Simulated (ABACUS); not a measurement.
# Sb (Antimony) (R-3m) in ABACUS: single point with PBEsol

Aim: the single point of Sb (Antimony) with PBEsol.

Program: ABACUS 3.10.1. These are calculated values, not measurements. Logs are shortened: lines on timing, memory, paths and dates and some standing lists are left out, and cuts for length are marked.

### Step 1. Starting point

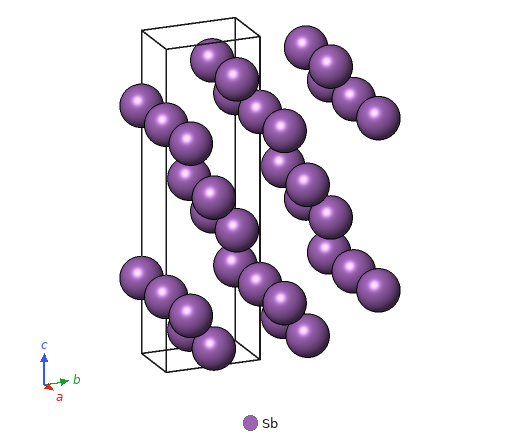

The structure, seen slightly off an axis (antimony purple).

### Step 2. Single point, PBEsol

run_abacus.py

```python
"""ABACUS run from a structure file: ASE reads it, the script writes STRU, KPT and INPUT."""
import re
import subprocess
from ase.io import read
from ase.units import Bohr

atoms = read("POSCAR")
atoms = atoms[(-atoms.numbers).argsort(kind="stable")]  # ABACUS lists atoms element by element
pseudo = {'Sb': 'Sb.upf'}
orbital = {}
magmoms = None
kmesh = [6, 6, 6]
params = {
    'suffix': 'Sb',
    'calculation': 'scf',
    'basis_type': 'pw',
    'pseudo_dir': './',
    'symmetry': 1,
    'dft_functional': 'pbesol',
    'ecutwfc': 81,
    'pseudo_rcut': 10,
    'nspin': 1,
    'nbands': 25,
    'ks_solver': 'dav',
    'smearing_method': 'fd',
    'smearing_sigma': 0.00367493,
    'scf_thr': 1e-08,
    'scf_nmax': 100,
    'mixing_type': 'broyden',
    'mixing_beta': 0.7,
    'cal_force': 1,
    'cal_stress': 1,
    'out_chg': 1,
    'kpar': 4,
}

symbols = atoms.get_chemical_symbols()
elements = list(dict.fromkeys(symbols))
lines = ["ATOMIC_SPECIES"] + [f"{e} {atoms.get_masses()[symbols.index(e)]:.4f} {pseudo[e]}" for e in elements]
if orbital:
    lines += ["", "NUMERICAL_ORBITAL"] + [orbital[e] for e in elements]
lines += ["", "LATTICE_CONSTANT", f"{1 / Bohr:.10f}", "", "LATTICE_VECTORS"]
lines += [" ".join(f"{x:.10f}" for x in v) for v in atoms.cell]
lines += ["", "ATOMIC_POSITIONS", "Direct"]
for e in elements:
    lines += ["", e, "0.0", str(symbols.count(e))]
    for i, p in enumerate(atoms.get_scaled_positions(wrap=False)):
        if symbols[i] == e:
            mag = "" if magmoms is None else " mag " + " ".join(str(x) for x in (magmoms[i] if isinstance(magmoms[i], list) else [magmoms[i]]))
            lines.append(" ".join(f"{x:.10f}" for x in p) + " 1 1 1" + mag)
open("STRU", "w").write("\n".join(lines) + "\n")
open("KPT", "w").write("K_POINTS\n0\nGamma\n%d %d %d 0 0 0\n" % tuple(kmesh))
open("INPUT", "w").write("INPUT_PARAMETERS\n" + "".join(f"{k:<20s}{v}\n" for k, v in params.items()))

done = subprocess.run(['mpirun', '-np', '4', 'abacus'])
if done.returncode:
    raise SystemExit(done.returncode)
log = open("OUT.Sb/running_scf.log").read()
print("final energy (eV):", re.findall(r"FINAL_ETOT_IS (\S+)", log))
```

POSCAR

```
Sb
1.0
    2.1542000000      1.2437279499      3.7580000000
   -2.1542000000      1.2437279499      3.7580000000
    0.0000000000     -2.4874558998      3.7580000000
Sb
2
Direct
    0.7665100000      0.7665100000      0.7665100000
    0.2334900000      0.2334900000      0.2334900000
```

Potentials or basis: PseudoDojo NC SR 0.4.1 PBEsol standard, plane waves.

Command:

```console
OMP_NUM_THREADS=1 python run_abacus.py > log
```

running log:

```text
ABACUS v3.10.1

               Atomic-orbital Based Ab-initio Computation at UStc

 ------------------------------------------------------------------------------------

 READING GENERAL INFORMATION
                           global_out_dir = OUT.Sb/
                           global_in_card = INPUT
                               pseudo_dir = ./
                              orbital_dir =
                                    DSIZE = 4
                                    GSIZE = 1

 READING UNITCELL INFORMATION
                                    ntype = 1
                  lattice constant (Bohr) = 1.88973
              lattice constant (Angstrom) = 1

 READING ATOM TYPE 1
                               atom label = Sb
                      L=0, number of zeta = 1
                      L=1, number of zeta = 1
                      L=2, number of zeta = 1
             number of atom for this type = 2

                        TOTAL ATOM NUMBER = 2
DIRECT COORDINATES
    atom                   x                   y                   z     mag                  vx                  vy                  vz
taud_Sb1            0.7665100000        0.7665100000        0.7665100000  0.0000        0.0000000000        0.0000000000        0.0000000000
taud_Sb2            0.2334900000        0.2334900000        0.2334900000  0.0000        0.0000000000        0.0000000000        0.0000000000

                          Volume (Bohr^3) = 407.677
                             Volume (A^3) = 60.4114

 Lattice vectors: (Cartesian coordinate: in unit of a_0)
              +2.1542            +1.24373              +3.758
              -2.1542            +1.24373              +3.758
                   +0            -2.48746              +3.758
 Reciprocal vectors: (Cartesian coordinate: in unit of 2 pi/a_0)
            +0.232105           +0.134006          +0.0886997
            -0.232105           +0.134006          +0.0886997
                   +0           -0.268011          +0.0886997
 The esolver type has been set to : ksdft_pw

                PAO radial cut off (Bohr) = 10

 Read in pseudopotential file is Sb.upf
                     pseudopotential type = NC
          exchange-correlation functional = PBESOL
                 nonlocal core correction = 1
                        valence electrons = 15
                                     lmax = 2
                           number of zeta = 3
                     number of projectors = 6
                           L of projector = 0
                           L of projector = 0
                           L of projector = 1
                           L of projector = 1
                           L of projector = 2
                           L of projector = 2
     initial pseudo atomic orbital number = 18

 SETUP THE ELECTRONS NUMBER
            electron number of element Sb = 15
      total electron number of element Sb = 30
            AUTOSET number of electrons:  = 30
                           occupied bands = 15
                                   NBANDS = 25
                                   NLOCAL = 18

%%%%%%%%%%%%%%%%%%%%%%%%%%%%%%%%%%%%%%%%%%%%%%%%%%%%%%%%%%%%%%%%%%%%%%%%%%%%%%%%%%%%%%%%%%%%%%%%%%%%%%%%%%
 Warning: the number of valence electrons in pseudopotential > 5 for Sb: [Kr] 4d10 5s2 5p3
 Pseudopotentials with additional electrons can yield (more) accurate outcomes, but may be less efficient.
 If you're confident that your chosen pseudopotential is appropriate, you can safely ignore this warning.
%%%%%%%%%%%%%%%%%%%%%%%%%%%%%%%%%%%%%%%%%%%%%%%%%%%%%%%%%%%%%%%%%%%%%%%%%%%%%%%%%%%%%%%%%%%%%%%%%%%%%%%%%%

 SETUP THE PLANE WAVE BASIS
 energy cutoff for charge/potential (unit:Ry) = 324
            fft grid for charge/potential = [ 50, 50, 50 ]
                        fft grid division = [ 1, 1, 1 ]
        big fft grid for charge/potential = [ 50, 50, 50 ]
                                     nbxx = 125000
                                     nrxx = 125000

 SETUP PLANE WAVES FOR CHARGE/POTENTIAL
                    number of plane waves = 40217
                         number of sticks = 1577

 PARALLEL PW FOR CHARGE/POTENTIAL
     PROC   COLUMNS(POT)             PW
        1           1577          40217
 --------------- sum -------------------
        1           1577          40217
                            number of |g| = 2841
                                  max |g| = 29.3033
                                  min |g| = 0

----------- Double Check Mixing Parameters Begin ------------
mixing_type: broyden
mixing_beta: 0.7
mixing_gg0: 1
mixing_gg0_min: 0.1
mixing_ndim: 8
----------- Double Check Mixing Parameters End ------------

 LATTICE VECTORS: (CARTESIAN COORDINATE: IN UNIT OF A0)
              +2.1542            +1.24373              +3.758
              -2.1542            +1.24373              +3.758
                   +0            -2.48746              +3.758
                       right hand lattice = 1
[... 18 lines left out ...]
                        ROTATION MATRICES = 12
              PURE POINT GROUP OPERATIONS = 12
                   SPACE GROUP OPERATIONS = 12
                                       C2 = 3
                                       C3 = 2
                                       C4 = 0
                                       C6 = 0
                                       S1 = 3
                                       S3 = 0
                                       S4 = 0
                                       S6 = 2
                              POINT GROUP = D_3d
                                       C2 = 3
                                       C3 = 2
                                       C4 = 0
                                       C6 = 0
                                       S1 = 3
                                       S3 = 0
                                       S4 = 0
                                       S6 = 2
               POINT GROUP IN SPACE GROUP = D_3d

 SETUP K-POINTS
                                    nspin = 1
                   Input type of k points = Monkhorst-Pack(Gamma)
                                   nkstot = 216
                       right hand lattice = 1
(for reciprocal lattice: )
                             BRAVAIS TYPE = 7
                     BRAVAIS LATTICE NAME = 07. Rhombohedral (Trigonal) cell
                                    ibrav = 7
                       right hand lattice = 1
(for k-lattice: )
                             BRAVAIS TYPE = 7
                     BRAVAIS LATTICE NAME = 07. Rhombohedral (Trigonal) cell
                                    ibrav = 7
                       right hand lattice = 1
                        ROTATION MATRICES = 12
                               nkstot_ibz = 32
K-POINTS REDUCTION ACCORDING TO SYMMETRY
     IBZ    DIRECT_X    DIRECT_Y    DIRECT_Z  WEIGHT  ibz2bz
       1  0.00000000  0.00000000  0.00000000  0.0046       0
       2  0.16666667  0.00000000  0.00000000  0.0278       1
       3  0.33333333  0.00000000  0.00000000  0.0278       2
       4  0.50000000  0.00000000  0.00000000  0.0139       3
       5  0.16666667  0.16666667  0.00000000  0.0278       7
       6  0.33333333  0.16666667  0.00000000  0.0556       8
[... 22 lines left out ...]
      29 -0.33333333  0.33333333  0.33333333  0.0278      88
      30  0.50000000  0.50000000  0.33333333  0.0278      93
[... 2 further k points ...]

                               nkstot now = 32
[... K-POINTS DIRECT COORDINATES: 32 rows ...]

           k-point number in this process = 8
       minimum distributed K point number = 8
[... stars of the k points ...]

[... K-POINTS CARTESIAN COORDINATES: 8 rows ...]

[... K-POINTS DIRECT COORDINATES: 8 rows ...]

 SETUP PLANE WAVES FOR WAVE FUNCTIONS
     energy cutoff for wavefunc (unit:Ry) = 81
              fft grid for wave functions = [ 50, 50, 50 ]
                    number of plane waves = 5895
                         number of sticks = 435

 PARALLEL PW FOR WAVE FUNCTIONS
     PROC   COLUMNS(POT)             PW
        1            435           5895
 --------------- sum -------------------
        1            435           5895

 SETUP NONLOCAL PSEUDOPOTENTIALS IN PLANE WAVE BASIS
 Sb non-local projectors:
 projector 1 L=0
 projector 2 L=0
 projector 3 L=1
 projector 4 L=1
 projector 5 L=2
 projector 6 L=2
      TOTAL NUMBER OF NONLOCAL PROJECTORS = 36

 Init Non-Local PseudoPotential table :
 Init Non-Local-Pseudopotential done.

                                     npwx = 5037

 Make real space PAO into reciprocal space.
       max mesh points in Pseudopotential = 1001
     dq(describe PAO in reciprocal space) = 0.01
                                    max q = 1084

 number of pseudo atomic orbitals for Sb is 3
WARNING: norm of atomic wavefunction # 3 of atomic type Sb is 0.999914, renormalized

 -------------------------------------------
 SELF-CONSISTENT
 -------------------------------------------
                                 init_chg = atomic

 PW ALGORITHM --------------- ION=   1  ELEC=   1--------------------------------

 Notice: Threshold on eigenvalues was too large.
 hsover_error=0.3 > DRHO=0.00801149
 Origin diag ethr = 0.01
 New diag ethr = 2.6705e-05

 Density error is 0.00784658223112
                          Error Threshold = 2.67049718119e-05
----------------------------------------------------------
     Energy           Rydberg                 eV
----------------------------------------------------------
 E_KohnSham     -363.1332403309      -4940.6812017039
 E_Harris       -363.4699865190      -4945.2628686415
 E_Fermi        0.7633323819         10.3856698621
----------------------------------------------------------
[... 51 lines left out ...]
 Density error is 4.02164654633e-09
                          Error Threshold = 3.52119165717e-10
----------------------------------------------------------
     Energy           Rydberg                 eV
----------------------------------------------------------
 E_KohnSham     -363.1335586288      -4940.6855323684
 E_KS(sigma->0) -363.1334588450      -4940.6841747399
 E_Harris       -363.1333900079      -4940.6832381631
 E_band         -24.1678895811       -328.8210069380
 E_one_elec     -145.9576616803      -1985.8558656084
 E_Hartree      88.5616260575        1204.9427385266
 E_xc           -90.0283533862       -1224.8985876103
 E_Ewald        -215.7089700521      -2934.8711024193
 E_entropy(-TS) -0.0001995676        -0.0027152572
 E_descf        0.0000000000         0.0000000000
 E_exx          0.0000000000         0.0000000000
 E_Fermi        0.7642366882         10.3979735802
----------------------------------------------------------

 charge density convergence is achieved
 final etot is -4940.6855324 eV
 EFERMI = 10.39797358 eV

 STATE ENERGY(eV) AND OCCUPATIONS    NSPIN == 1
 1/8 kpoint (Cartesian) = 0.0000 0.0000 0.0000 (5037 pws)
       1       -19.0219     0.00925926
       2       -19.0219     0.00925926
       3       -18.9335     0.00925926
       4       -18.9335     0.00925926
       5       -18.9098     0.00925926
       6       -18.8196     0.00925926
[... 152 lines left out ...]
      24        22.0825        0.00000
      25        22.1684        0.00000

[... levels at 2 further k points ...]

------------------------------------------------------------------------------------------
 TOTAL-FORCE (eV/Angstrom)
------------------------------------------------------------------------------------------
                       Sb1         0.0000000000         0.0000000000        -0.0404613639
                       Sb2         0.0000000000         0.0000000000         0.0404613639
------------------------------------------------------------------------------------------

----------------------------------------------------------------
 TOTAL-STRESS (KBAR)
----------------------------------------------------------------
         1.7394330031        -0.0000000000        -0.0000000000
        -0.0000000000         1.7394330031        -0.0000000000
        -0.0000000000         0.0000000000        -1.5034644330
----------------------------------------------------------------
 TOTAL-PRESSURE: 0.658467 KBAR

 --------------------------------------------
 !FINAL_ETOT_IS -4940.6855323684412724 eV
 --------------------------------------------
```

It took 12 s on 4 MPI ranks of AMD EPYC 9R14 (Zen 4), shared host; peak memory 0.48 GiB.

What came out:

```
Free energy            : -4940.6855 eV
Pressure               : 0.1 GPa
Largest force          : 0.040 eV/Å
Band gap on the k mesh : none (metal or under the smearing width)
```

Forces on the atoms (eV/Å):
```
Sb   0.000  0.000 -0.040
Sb   0.000  0.000  0.040
```
